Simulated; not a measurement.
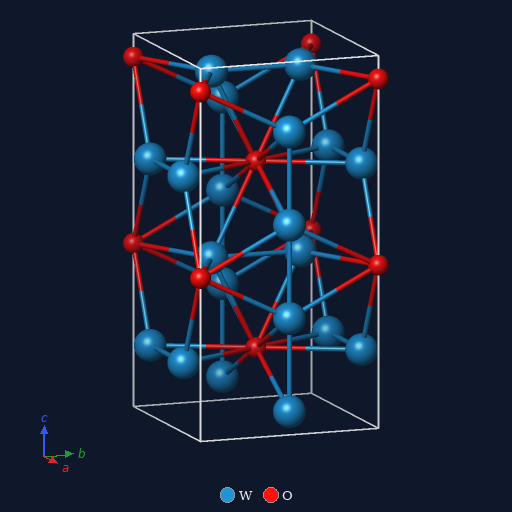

System: W₃O, space group Pm-3n (No. 223). The picture shows the cell.

The given structure:
```yaml
crystal:
  lattice:
    - [0.00000, -4.83135, 0.00000]
    - [0.00000, 0.00000, -4.83135]
    - [9.66270, 0.00000, 0.00000]
  atoms:
    - { symbol: W, position: [0.25000, 0.00000, 0.18750] }
    - { symbol: W, position: [0.25000, 0.00000, 0.68750] }
    - { symbol: W, position: [0.50000, 0.25000, 0.43750] }
    - { symbol: W, position: [0.50000, 0.25000, 0.93750] }
    - { symbol: W, position: [0.00000, 0.50000, 0.06250] }
    - { symbol: W, position: [0.00000, 0.50000, 0.56250] }
    - { symbol: W, position: [0.75000, 0.00000, 0.18750] }
    - { symbol: W, position: [0.75000, 0.00000, 0.68750] }
    - { symbol: W, position: [0.50000, 0.75000, 0.43750] }
    - { symbol: W, position: [0.50000, 0.75000, 0.93750] }
    - { symbol: W, position: [0.00000, 0.50000, 0.31250] }
    - { symbol: W, position: [0.00000, 0.50000, 0.81250] }
    - { symbol: O, position: [0.50000, 0.50000, 0.18750] }
    - { symbol: O, position: [0.50000, 0.50000, 0.68750] }
    - { symbol: O, position: [0.00000, 0.00000, 0.43750] }
    - { symbol: O, position: [0.00000, 0.00000, 0.93750] }
```

Method: rigid slide of a crystal across a plane by tilting cell vector c, one fault a cell, unrelaxed, by plane-wave density functional theory with PAW datasets, free energies less that of the undisturbed cell; scalar-relativistic. Level: PBEsol, no spin polarisation.

wave cutoff 420 eV; k mesh 8×8×4; occupations Gaussian; smearing width 0.15 eV; k shift (0, 0, 0) (mesh steps); start relaxed; height of the cut 0 (fraction of cell vector c); slip vector (0, 1) (multiples of cell vectors a and b).

The points at slip 0.8 follow from computed ones by symmetry.

Predict the fault energy and shear traction against slip. The slip takes the values 0.0, 0.1, 0.2, 0.3, 0.8.

The highest fault energy among the points, a lower bound to the barrier to rigid slip along this vector, is 2150 mJ/m² at slip 0.3; at slip 0.1 the energy lies below that of the undisturbed crystal (−75 mJ/m²), which is therefore not the lowest state along this slip. The shear traction goes from 0.00 GPa at slip 0.0 to −17.53 GPa at 0.8, not monotonically, with a high of 72.74 GPa at 0.3.

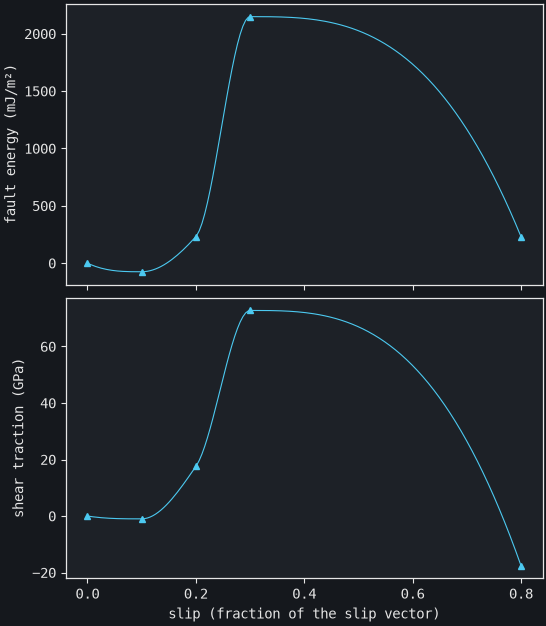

Caveats: atoms far too close at some points of the scan; no spin polarisation, a magnetic state may lie lower.

Cost: 4 of the runs behind this (PBEsol single point; inputs of 16 atoms) took 31 s to 1.9 min of wall time each, on 2 threads of AMD EPYC 7R43 (Zen 3). Launch command: `dft run input.yaml --threads 2 --pin off --max-ram 5120MiB --backend cpu --events-out ev --progress --plain --runs-dir out`. The hosts were shared with other jobs. The program was a development build.
